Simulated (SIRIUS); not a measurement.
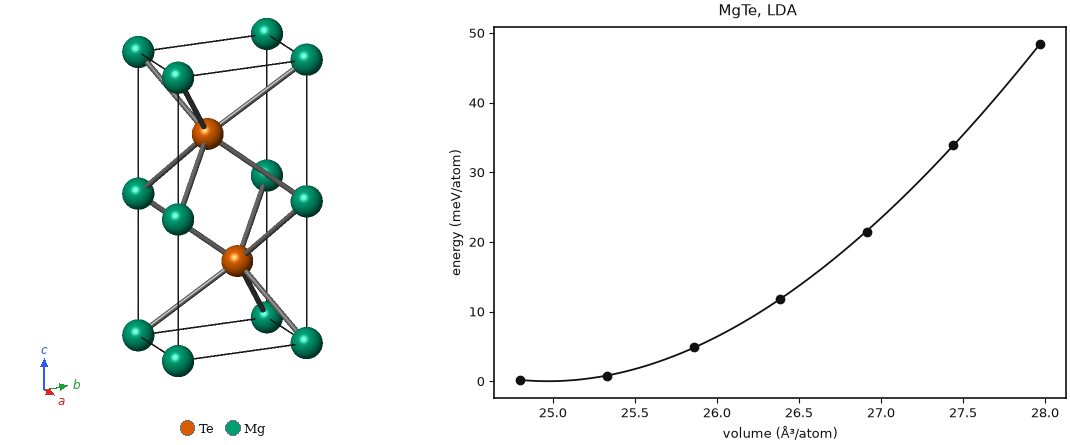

The figure shows the energy against volume for MgTe, space group P6_3/mmc (No. 194). The conventional cell is drawn beside the plot.

Cell as given: a = 4.214 Å, b = 4.214 Å, c = 6.862 Å, α = 90.00°, β = 90.00°, γ = 120.00°; 4 atoms.

How it was computed, with SIRIUS 7.12.0: all-electron LAPW DFT, no spin polarisation; energies at scaled volumes of the given cell, shape and fractions fixed, counted from the fit's minimum, third-order Birch-Murnaghan fit. Level: LDA.

k mesh 7×7×4; occupations Fermi–Dirac; smearing width 0.05 eV; potentials all electron FP LAPW; program settings basis apw+lo standard, gk cutoff 3.41 1/bohr, pw cutoff 20 1/bohr.

> What equilibrium volume and bulk modulus follow from the curve?

A third-order Birch–Murnaghan fit gives V0 = 24.97 Å³/atom, B0 = 51.2 GPa and B′ = 3.5.

Caveats: shape and atomic fractions are frozen while scaling, which makes layered, chain and framework solids too stiff.

Run time: the LDA equation of state behind this (4 atoms in its input) took 13 min of wall time on one thread of Arm Neoverse V2. The host was shared with other jobs.
